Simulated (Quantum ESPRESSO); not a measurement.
**AlRu: geometry relaxation (part 1 of 2)**

AlRu (Pm-3m, 2 atoms in the cell), computed with Kohn-Sham DFT of a periodic cell, PBEsol, GBRV 1.5 PBEsol, no spin polarisation (Quantum ESPRESSO 7.5).

The structure derives from an entry of the Crystallography Open Database.

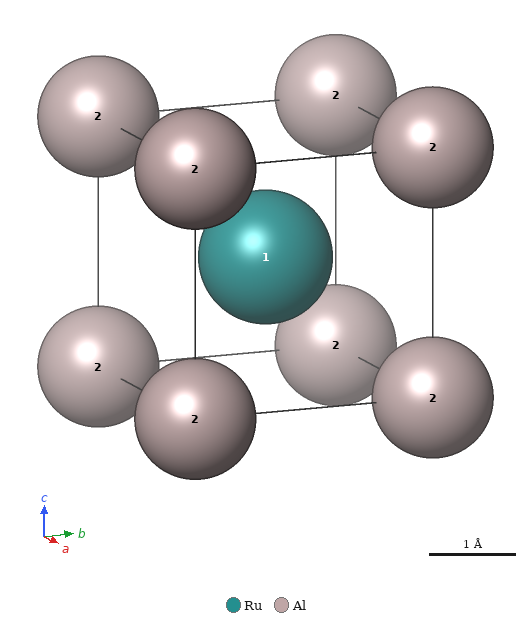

Fig. 1: The structure as given in the input (spheres-only view of the cell of the calculation, seen slightly off an axis; atoms are numbered from 1 in the order of the input). An atom can appear more than once, as a periodic image.

Input
```
&CONTROL
  calculation = 'relax'
  prefix = 'pwscf'
  outdir = './tmp'
  pseudo_dir = './pseudo'
  tprnfor = .true.
  tstress = .true.
  disk_io = 'low'
  nstep = 40
  forc_conv_thr = 0.0004
  etot_conv_thr = 1d-05
/
&SYSTEM
  ibrav = 0
  nat = 2
  ntyp = 2
  ecutwfc = 45
  ecutrho = 360
  nbnd = 16
  occupations = 'smearing'
  smearing = 'fd'
  degauss = 0.00367493
/
&ELECTRONS
  conv_thr = 4d-10
  electron_maxstep = 120
  mixing_beta = 0.5
/
&IONS
  ion_dynamics = 'bfgs'
/
ATOMIC_SPECIES
Ru   101.0700 ru_pbesol_v1.2.uspp.F.UPF
Al    26.9815 al_pbesol_v1.uspp.F.UPF
CELL_PARAMETERS bohr
   5.6533046744    0.0000000000    0.0000000000
   0.0000000000    5.6533046744    0.0000000000
   0.0000000000    0.0000000000    5.6533046744
ATOMIC_POSITIONS bohr
Ru     2.8266523372    2.8266523372    2.8266523372
Al     0.0000000000    0.0000000000    0.0000000000
K_POINTS automatic
9 9 9 0 0 0
```

Launch command:
```bash
OMP_NUM_THREADS=1 mpirun -n 2 pw.x -nk 2 -in pw.in > pw.out
```

What the program printed
```
This program is part of the open-source Quantum ESPRESSO suite
     for quantum simulation of materials; please cite
         "P. Giannozzi et al., J. Phys.:Condens. Matter 21 395502 (2009);
         "P. Giannozzi et al., J. Phys.:Condens. Matter 29 465901 (2017);
         "P. Giannozzi et al., J. Chem. Phys. 152 154105 (2020);
          URL
     in publications or presentations arising from this work. More details at

     Message from routine setup:
     using ibrav=0 with symmetry is DISCOURAGED, use correct ibrav instead

     K-points division:     npool     =       2
     Subspace diagonalization in iterative solution of the eigenvalue problem:
     a serial algorithm will be used

     G-vector sticks info
     --------------------
     sticks:   dense  smooth     PW     G-vecs:    dense   smooth      PW
     Sum         917     457    145                20815     7249    1357

     Using Slab Decomposition

     bravais-lattice index     =            0
     lattice parameter (alat)  =       5.6533  a.u.
     unit-cell volume          =     180.6788 (a.u.)^3
     number of atoms/cell      =            2
     number of atomic types    =            2
     number of electrons       =        19.00
     number of Kohn-Sham states=           16
     kinetic-energy cutoff     =      45.0000  Ry
     charge density cutoff     =     360.0000  Ry
     scf convergence threshold =      4.0E-10
     mixing beta               =       0.5000
     number of iterations used =            8  plain     mixing
     energy convergence thresh.=      1.0E-05
     force convergence thresh. =      4.0E-04
     Exchange-correlation= SLA  PW   PSX  PSC
                           (   1   4  10   8   0   0   0)
     nstep                     =           40

     celldm(1)=   5.653305  celldm(2)=   0.000000  celldm(3)=   0.000000
     celldm(4)=   0.000000  celldm(5)=   0.000000  celldm(6)=   0.000000

     crystal axes: (cart. coord. in units of alat)
               a(1) = (   1.000000   0.000000   0.000000 )
               a(2) = (   0.000000   1.000000   0.000000 )
               a(3) = (   0.000000   0.000000   1.000000 )

     reciprocal axes: (cart. coord. in units 2 pi/alat)
               b(1) = (  1.000000  0.000000  0.000000 )
               b(2) = (  0.000000  1.000000  0.000000 )
               b(3) = (  0.000000  0.000000  1.000000 )

     PseudoPot. # 1 for Ru read from file:
     ru_pbesol_v1.2.uspp.F.UPF
     Pseudo is Ultrasoft + core correction, Zval = 16.0
     Generated by new atomic code, or converted to UPF format
     Using radial grid of  967 points,  6 beta functions with:
                l(1) =   0
                l(2) =   0
                l(3) =   1
                l(4) =   1
                l(5) =   2
                l(6) =   2
     Q(r) pseudized with  8 coefficients,  rinner =    1.300   1.300   1.300
                                                       1.300   1.300

     PseudoPot. # 2 for Al read from file:
     al_pbesol_v1.uspp.F.UPF
     Pseudo is Ultrasoft + core correction, Zval =  3.0
     Generated by new atomic code, or converted to UPF format
     Using radial grid of  893 points,  3 beta functions with:
                l(1) =   0
                l(2) =   1
                l(3) =   2
     Q(r) pseudized with  8 coefficients,  rinner =    0.900   0.900   0.900
                                                       0.900   0.900

     atomic species   valence    mass     pseudopotential
     Ru               16.00   101.07000     Ru( 1.00)
     Al                3.00    26.98150     Al( 1.00)

     48 Sym. Ops., with inversion, found

   Cartesian axes

     site n.     atom                  positions (alat units)
         1        Ru     tau(   1) = (   0.5000000   0.5000000   0.5000000  )
         2        Al     tau(   2) = (   0.0000000   0.0000000   0.0000000  )

     number of k points=    35  Fermi-Dirac smearing, width (Ry)=  0.0037
                       cart. coord. in units 2pi/alat
        k(    1) = (   0.0000000   0.0000000   0.0000000), wk =   0.0027435
        k(    2) = (   0.0000000   0.0000000   0.1111111), wk =   0.0164609
        k(    3) = (   0.0000000   0.0000000   0.2222222), wk =   0.0164609
        k(    4) = (   0.0000000   0.0000000   0.3333333), wk =   0.0164609
        k(    5) = (   0.0000000   0.0000000   0.4444444), wk =   0.0164609
        k(    6) = (   0.0000000   0.1111111   0.1111111), wk =   0.0329218
        k(    7) = (   0.0000000   0.1111111   0.2222222), wk =   0.0658436
        k(    8) = (   0.0000000   0.1111111   0.3333333), wk =   0.0658436
        k(    9) = (   0.0000000   0.1111111   0.4444444), wk =   0.0658436
        k(   10) = (   0.0000000   0.2222222   0.2222222), wk =   0.0329218
        k(   11) = (   0.0000000   0.2222222   0.3333333), wk =   0.0658436
        k(   12) = (   0.0000000   0.2222222   0.4444444), wk =   0.0658436
        k(   13) = (   0.0000000   0.3333333   0.3333333), wk =   0.0329218
        k(   14) = (   0.0000000   0.3333333   0.4444444), wk =   0.0658436
        k(   15) = (   0.0000000   0.4444444   0.4444444), wk =   0.0329218
        k(   16) = (   0.1111111   0.1111111   0.1111111), wk =   0.0219479
        k(   17) = (   0.1111111   0.1111111   0.2222222), wk =   0.0658436
        k(   18) = (   0.1111111   0.1111111   0.3333333), wk =   0.0658436
        k(   19) = (   0.1111111   0.1111111   0.4444444), wk =   0.0658436
        k(   20) = (   0.1111111   0.2222222   0.2222222), wk =   0.0658436
        k(   21) = (   0.1111111   0.2222222   0.3333333), wk =   0.1316872
        k(   22) = (   0.1111111   0.2222222   0.4444444), wk =   0.1316872
        k(   23) = (   0.1111111   0.3333333   0.3333333), wk =   0.0658436
        k(   24) = (   0.1111111   0.3333333   0.4444444), wk =   0.1316872
        k(   25) = (   0.1111111   0.4444444   0.4444444), wk =   0.0658436
        k(   26) = (   0.2222222   0.2222222   0.2222222), wk =   0.0219479
        k(   27) = (   0.2222222   0.2222222   0.3333333), wk =   0.0658436
        k(   28) = (   0.2222222   0.2222222   0.4444444), wk =   0.0658436
        k(   29) = (   0.2222222   0.3333333   0.3333333), wk =   0.0658436
        k(   30) = (   0.2222222   0.3333333   0.4444444), wk =   0.1316872
        k(   31) = (   0.2222222   0.4444444   0.4444444), wk =   0.0658436
        k(   32) = (   0.3333333   0.3333333   0.3333333), wk =   0.0219479
        k(   33) = (   0.3333333   0.3333333   0.4444444), wk =   0.0658436
        k(   34) = (   0.3333333   0.4444444   0.4444444), wk =   0.0658436
        k(   35) = (   0.4444444   0.4444444   0.4444444), wk =   0.0219479

     Dense  grid:    20815 G-vectors     FFT dimensions: (  36,  36,  36)

     Smooth grid:     7249 G-vectors     FFT dimensions: (  25,  25,  25)

     Initial potential from superposition of free atoms

     starting charge      17.9976, renormalised to      19.0000

     negative rho (up, down):  7.177E-02 0.000E+00
     Starting wfcs are   17 randomized atomic wfcs

     Self-consistent Calculation

     iteration #  1     ecut=    45.00 Ry     beta= 0.50
     Davidson diagonalization with overlap
     ethr =  1.00E-02,  avg # of iterations =  4.5

     negative rho (up, down):  7.101E-02 0.000E+00

     total energy              =    -200.03082837 Ry
     estimated scf accuracy    <       2.32831265 Ry

     iteration #  2     ecut=    45.00 Ry     beta= 0.50
     Davidson diagonalization with overlap
     ethr =  1.00E-02,  avg # of iterations =  2.0

     negative rho (up, down):  7.043E-02 0.000E+00

     total energy              =    -200.61953025 Ry
     estimated scf accuracy    <       2.13240600 Ry

     iteration #  3     ecut=    45.00 Ry     beta= 0.50
     Davidson diagonalization with overlap
     ethr =  1.00E-02,  avg # of iterations =  1.4

     negative rho (up, down):  6.936E-02 0.000E+00

     total energy              =    -200.99670176 Ry
     estimated scf accuracy    <       0.01528544 Ry

     iteration #  4     ecut=    45.00 Ry     beta= 0.50
     Davidson diagonalization with overlap
     ethr =  8.04E-05,  avg # of iterations =  2.5

     negative rho (up, down):  6.990E-02 0.000E+00

     total energy              =    -200.99734129 Ry
     estimated scf accuracy    <       0.02948862 Ry

     iteration #  5     ecut=    45.00 Ry     beta= 0.50
     Davidson diagonalization with overlap
     ethr =  8.04E-05,  avg # of iterations =  2.0

     negative rho (up, down):  6.969E-02 0.000E+00

     total energy              =    -201.00232752 Ry
     estimated scf accuracy    <       0.00015953 Ry

     iteration #  6     ecut=    45.00 Ry     beta= 0.50
     Davidson diagonalization with overlap
     ethr =  8.40E-07,  avg # of iterations =  2.9

     negative rho (up, down):  6.977E-02 0.000E+00

     total energy              =    -201.00231759 Ry
     estimated scf accuracy    <       0.00047095 Ry

     iteration #  7     ecut=    45.00 Ry     beta= 0.50
     Davidson diagonalization with overlap
     ethr =  8.40E-07,  avg # of iterations =  2.0

     negative rho (up, down):  6.983E-02 0.000E+00

     total energy              =    -201.00239624 Ry
     estimated scf accuracy    <       0.00000041 Ry

     iteration #  8     ecut=    45.00 Ry     beta= 0.50
     Davidson diagonalization with overlap
     ethr =  2.16E-09,  avg # of iterations =  4.0

     negative rho (up, down):  6.989E-02 0.000E+00

     total energy              =    -201.00239636 Ry
     estimated scf accuracy    <       0.00000152 Ry

     iteration #  9     ecut=    45.00 Ry     beta= 0.50
     Davidson diagonalization with overlap
     ethr =  2.16E-09,  avg # of iterations =  2.0

     negative rho (up, down):  6.988E-02 0.000E+00

     total energy              =    -201.00239666 Ry
     estimated scf accuracy    <       0.00000004 Ry

     iteration # 10     ecut=    45.00 Ry     beta= 0.50
     Davidson diagonalization with overlap
     ethr =  1.88E-10,  avg # of iterations =  1.0

     negative rho (up, down):  6.988E-02 0.000E+00

     total energy              =    -201.00239667 Ry
     estimated scf accuracy    <          3.2E-09 Ry

     iteration # 11     ecut=    45.00 Ry     beta= 0.50
     Davidson diagonalization with overlap
     ethr =  1.68E-11,  avg # of iterations =  2.0

     negative rho (up, down):  6.988E-02 0.000E+00

     total energy              =    -201.00239667 Ry
     estimated scf accuracy    <          7.2E-10 Ry

     iteration # 12     ecut=    45.00 Ry     beta= 0.50
     Davidson diagonalization with overlap
     ethr =  3.78E-12,  avg # of iterations =  1.5

     negative rho (up, down):  6.988E-02 0.000E+00

     End of self-consistent calculation

          k = 0.0000 0.0000 0.0000 (   925 PWs)   bands (ev):

   -55.6946 -25.6584 -25.6584 -25.6584   6.3755  12.4972  12.4972  16.2555
    16.2555  16.2555  22.1129  22.1129  22.1129  27.0911  27.0911  30.8669

          k = 0.0000 0.0000 0.1111 (   916 PWs)   bands (ev):

   -55.6928 -25.6833 -25.6562 -25.6562   6.6113  12.5719  12.5781  15.9710
    15.9710  16.2836  21.0936  22.5768  22.5768  26.5779  27.8429  31.6294
```

Run time: the PBEsol relaxation behind this (2 atoms in its input) took 4.8 s of wall time on 2 MPI ranks of Arm Neoverse V2. The host was shared with other jobs.
